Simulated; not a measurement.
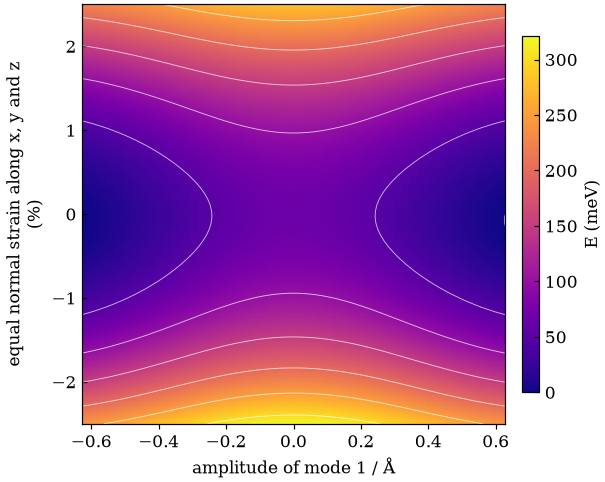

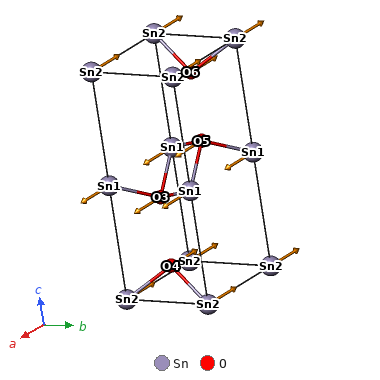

Energy landscape of SnO2 (P6_3/mmc, No. 194; 6 atoms in the cell). 
- The energy is mapped over a normal mode and a strain (zone-centre modes of the 6-atom cell of this scan) (x along [1 0 0], y along [1 2 0], z along [0 0 1] of the conventional cell).
- The first coordinate is: amplitude of mode 1 (23i cm⁻¹), largest displacement in the unstrained cell; the second: equal normal strain along x, y and z.
- Nothing is relaxed (the pattern is fixed in fractional coordinates).
- Grid: 7 × 7 points; 28 points were computed and 21 follow by symmetry.
- Points are written as (first, second).
- Energies are in meV per cell, from the lowest grid point.
- The calculation used DFT PBEsol+D3(BJ), scalar-relativistic, plane waves, PAW. Settings: cutoff 520 eV, k-mesh 12×12×4 in the order of the run's cell vectors, gaussian smearing 0.05 eV, no spin polarisation.

In the figure: a smooth colour map with a few white contour lines. Between grid points the surface is interpolated. The second picture is the reference structure; orange arrows give the pattern of the mode.

### Summarise what can be read from the map.

The lowest grid point is at (−0.63 Å, 0.00 %). It lies at the edge of the scanned range, so the true minimum may lie outside. The reference structure, at (0.00 Å, 0.00 %), is a saddle of this map. The highest grid point, (0.00 Å, −2.50 %), lies 321 meV above the lowest. The reference (P6_3/mmc) is not the lowest structure on this map: a distortion lowers the energy (space group C222_1 at the lowest grid point). The gap on the k-mesh is 2.3 eV at the lowest point and runs from 1.7 to 2.8 eV over the map.

Grid values (meV):

| second ↓, first → | −0.63 | −0.42 | −0.21 | 0.00 | 0.21 | 0.42 | 0.63 |
| --- | --- | --- | --- | --- | --- | --- | --- |
| 2.50 | 225 | 246 | 270 | 280 | 270 | 246 | 225 |
| 1.67 | 106 | 129 | 154 | 165 | 154 | 129 | 106 |
| 0.83 | 29 | 53 | 80 | 91 | 80 | 53 | 29 |
| 0.00 | 0 | 26 | 54 | 66 | 54 | 26 | 0 |
| −0.83 | 22 | 49 | 79 | 92 | 79 | 49 | 22 |
| −1.67 | 102 | 130 | 162 | 176 | 162 | 130 | 102 |
| −2.50 | 242 | 273 | 307 | 321 | 307 | 273 | 242 |

The whole map (28 points run) took 16 min on 2 threads of Arm Neoverse N1, with other jobs on the host.

PAW datasets: the set soft_1.
